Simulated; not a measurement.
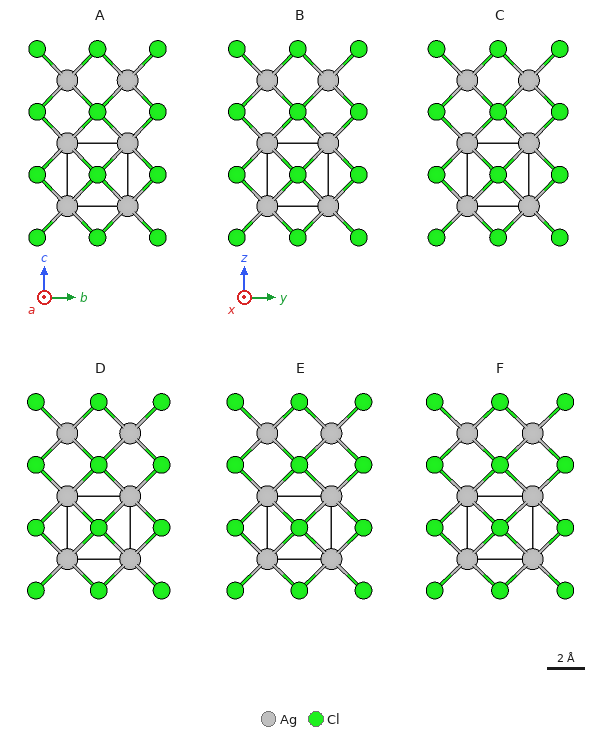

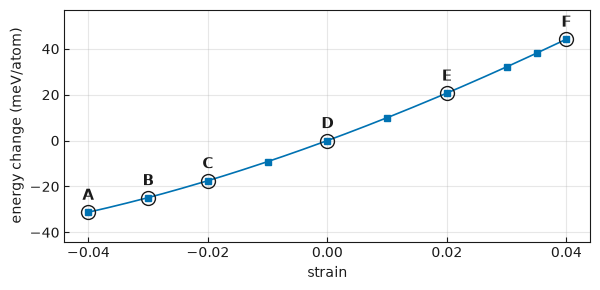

Crystalline AgCl (Pm-3m): the cell is strained along y alone, with the atoms kept at their fractional coordinates. x, y and z are the Cartesian axes of the input. The lettered frames are marked on the plot. Style: ball-and-stick. Shown: the cell of the calculation, repeated 2 × 1 × 2 with one cell outlined, along the a axis.

These are results of an electronic-structure code, DFT LDA, scalar-relativistic, plane waves, PAW, not measurements. Settings: plane-wave cutoff 420 eV; k-point mesh 10 × 10 × 10; occupations gaussian; smearing width 0.03 eV; no spin polarisation. Energies (free energies at the smearing named) are counted from the cell as listed in its source, which wasn't relaxed.

Q: What does the scan show?

A: Of the computed points the lowest is at the strain −0.04, −31.2 meV/atom. The energy is still falling at the end of the range, so the minimum along this coordinate lies there or beyond. At the ends of the scan the energy is −31.2 meV/atom (−0.04) and 44.2 meV/atom (0.04). The unrelaxed reference is under a pressure of −7.6 GPa, which tilts the curve. The distortion takes the space group from Pm-3m to P4/mmm. At the strain −0.04 the cell of the drawing goes b 3.434 → 3.297 Å.

The computed points:

| strain | energy change (meV/atom) |
| --- | --- |
| −0.040 | −31.2 |
| −0.030 | −24.9 |
| −0.020 | −17.5 |
| −0.010 | −9.2 |
| 0.000 | 0.0 |
| 0.010 | 10.0 |
| 0.020 | 20.7 |
| 0.030 | 32.1 |
| 0.035 | 38.1 |
| 0.040 | 44.2 |

Cost: 10 of the runs behind this (LDA single point; inputs of 2 atoms) took 1.2 to 2.9 s of wall time each (median 2.4 s), on one thread (processor not recorded). Launch command: `dft run input.yaml --threads 1 --pin off --max-ram 1228MiB --backend cpu --events-out ev --progress --plain --runs-dir out`. The program was a development build.
